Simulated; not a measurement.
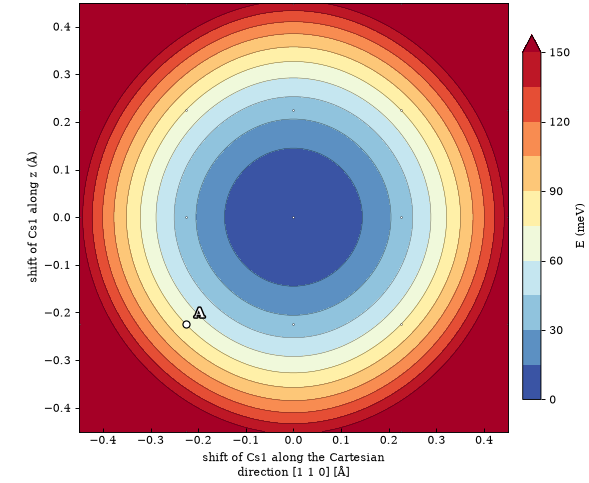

CsCaH₃ (Pm-3m, No. 221; 5 atoms in the cell). Atom Cs1 is moved over a plane while all other atoms and the cell stay fixed (its periodic images move with it) (x, y and z along the cube axes). The first coordinate is: shift of Cs1 along the Cartesian direction [1 1 0]; the second: shift of Cs1 along z. The scan uses a 5 × 5 grid; 9 points were computed and 16 follow by symmetry. Points are written as (first, second). Energies: meV per cell, counted from the lowest grid point. The reference cell is the one listed in the database, not relaxed at this level. All numbers below come from DFT PBEsol, scalar-relativistic, plane waves, PAW. Settings: cutoff 420 eV, k-mesh 6×6×6, gaussian smearing 0.05 eV, no spin polarisation.

In the figure: filled contours, dots at the grid points, one colour for all values above the top of the scale, the point A. Between grid points the surface is interpolated.

Q: Which way does the force act at A, and how strong is it?

A: A, at (−0.225 Å, −0.225 Å), is not a stationary point. The computed force is 0.5 eV/Å in the plane, pointing up and right in the picture (components 0.36 and 0.35 eV/Å).
